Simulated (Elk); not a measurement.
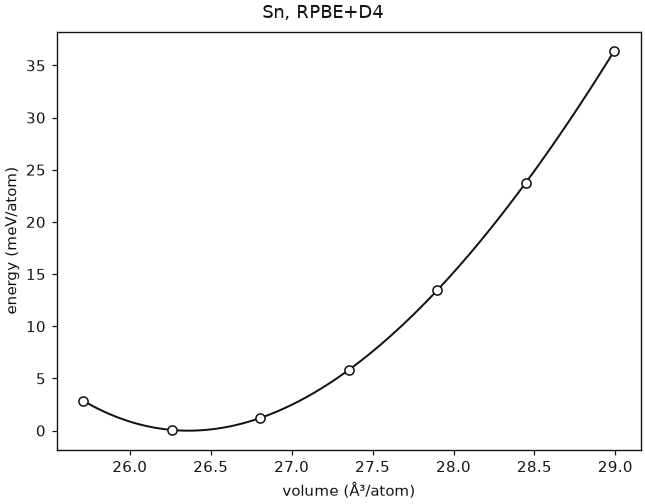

The plot gives the computed energy against volume for Sn, space group I4/mmm (No. 139).

Structure:
```xyz
1
Lattice="-2.0292 2.0292 1.6608 2.0292 -2.0292 1.6608 2.0292 2.0292 -1.6608" Properties=species:S:1:pos:R:3 pbc="T T T"
Sn    0.0000    0.0000    0.0000
```

How it was computed, with Elk 11.2.3 (patched build): all-electron LAPW DFT, no spin polarisation; energies at scaled volumes of the given cell, shape and fractions fixed, counted from the fit's minimum, third-order Birch-Murnaghan fit. Level: RPBE with D4.

k mesh 10×10×10; occupations Fermi–Dirac; smearing width 0.05 eV; potentials APW+lo converged; program settings rgkmax 10.

This calculation gives: equilibrium volume 26.36 Å³/atom and bulk modulus 54.2 GPa.

Now the level changes from RPBE with D4 to RPBE. What happens?

The equilibrium volume rises from 26.36 to 28.71 Å³/atom (+8.9 %) and the bulk modulus falls from 54.2 to 40.8 GPa (−25 %).

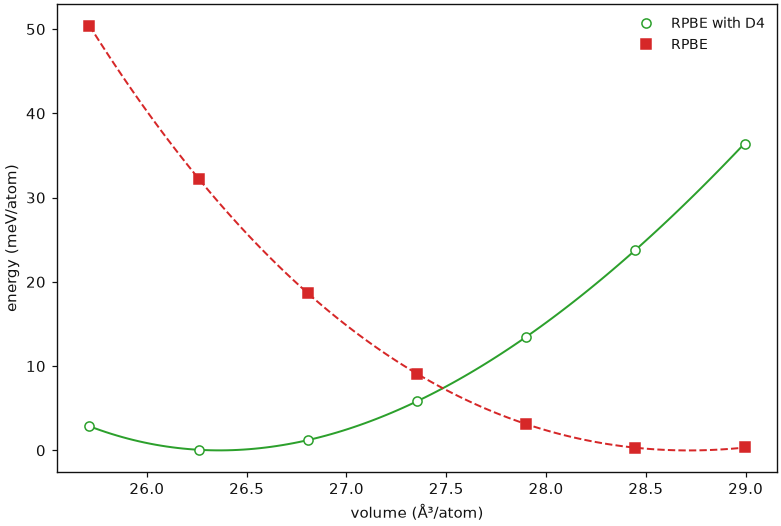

The two results together.

For both, limits of the calculation: the atomic fractions, and in a volume scan the shape, are frozen while scaling, which makes layered, chain and framework solids too stiff.

V0 and the bulk modulus come from third-order Birch–Murnaghan fits.

Time and hardware: the RPBE+D4 equation of state behind this took 3.1 min (wall time) on 4 threads of Arm Neoverse N1. The host was shared with other jobs.
